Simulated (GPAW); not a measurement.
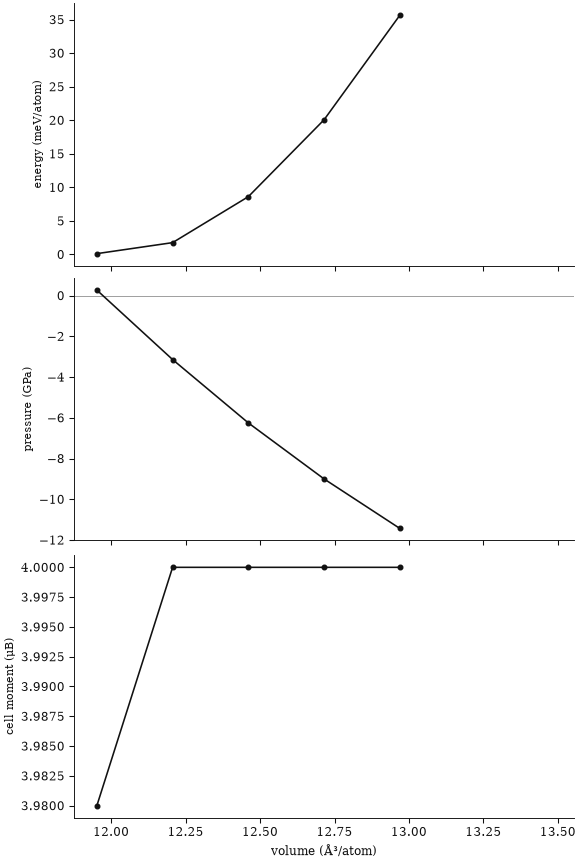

The plot gives the computed energy, pressure and cell moment against volume for FeO₂, space group R-3m (No. 166).

The given structure:
```
CELL_PARAMETERS angstrom
1.49585 0.86363 4.92114
-1.49585 0.86363 4.92114
0.00000 -1.72726 4.92114
ATOMIC_POSITIONS crystal
Fe 0.50000 0.50000 0.50000
O 0.23208 0.23208 0.23208
O 0.76792 0.76792 0.76792
```

Method: PAW DFT in plane waves, on a grid or in atomic orbitals, collinear spins; energies at scaled volumes of the given cell, shape and fractions fixed, counted from the fit's minimum, third-order Birch-Murnaghan fit (GPAW 26.7.0). Level: r2SCAN, collinear spin.

k mesh 7×7×7; occupations Fermi–Dirac; smearing width 0.05 eV; potentials GPAW PAW data sets (gpaw data 1.2.1); wave cutoff 800 eV; program settings basis pw.

The points at volume 13.22 Å³/atom and 13.48 Å³/atom are left out of the plot. What values does the calculation give there?

```
volume (Å³/atom)  energy (meV/atom)  pressure (GPa)  cell moment (μB)
           13.22              54.89          -13.57              4.00
           13.48              77.32          -15.47              4.00
```

Keep in mind: the fit and the printed pressures may not fully agree, or the minimum may lie near the end of the range; the atomic fractions, and in a volume scan the shape, are frozen while scaling, which makes layered, chain and framework solids too stiff.

Timing: the r2SCAN equation of state behind this (3 atoms in its input) took 24 min of wall time on 4 MPI ranks of Arm Neoverse V2. The host was shared, so the time is rough.
